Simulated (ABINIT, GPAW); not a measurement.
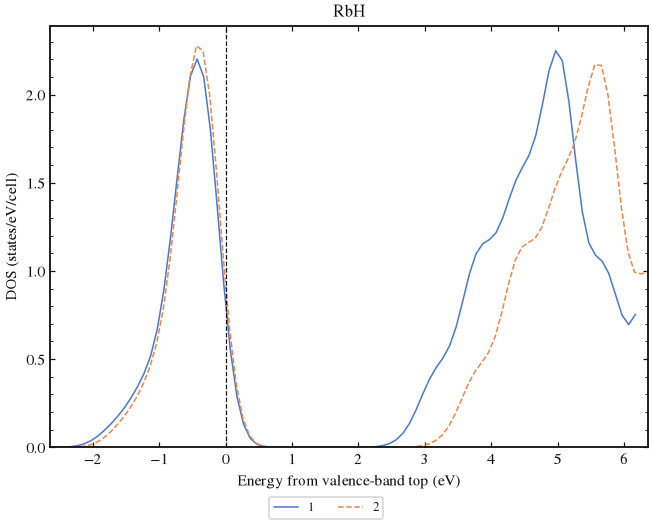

Total densities of states of rocksalt RbH, space group Fm-3m (No. 225), 2 atoms in the primitive cell (cubic a = 6.037 Å), by two methods on the same cell. The DOS curves are built from the levels of the k mesh with Gaussians 0.55 eV wide, which also blur the band edges; ripples of that width can come from the mesh. Each is counted from its own valence-band top.

### Which curve is which? The methods: r2SCAN (ABINIT), PBEsol (GPAW).

1 is PBEsol (GPAW); 2 is r2SCAN (ABINIT). PBEsol (GPAW) gives a gap of 2.73 eV and r2SCAN (ABINIT) gives a gap of 3.36 eV.

Settings. PBEsol (GPAW): PAW data sets generated in the run's folder for this functional, no spin polarisation, no spin-orbit coupling, 8×8×8 k mesh, 600 eV cutoff, Fermi-Dirac smearing of 0.05 eV (GPAW 26.7.0). r2SCAN (ABINIT): JTH PAW PBE v2.0, no spin polarisation, no spin-orbit coupling, 8×8×8 k mesh, 816 eV cutoff, Fermi-Dirac smearing of 0.05 eV (ABINIT 10.8.3 (patched build)).

Gaps are the smallest over all k points computed. The two runs differ in program as well. LDA, GGA and most meta-GGA functionals understate gaps. r2SCAN (ABINIT): the PAW data sets were made with another functional.

Wall time with 2 atoms in the input: PBEsol band structure in GPAW, 30 s on one thread of Intel Xeon Platinum 8488C (Sapphire Rapids). The hosts were shared, so times are rough.
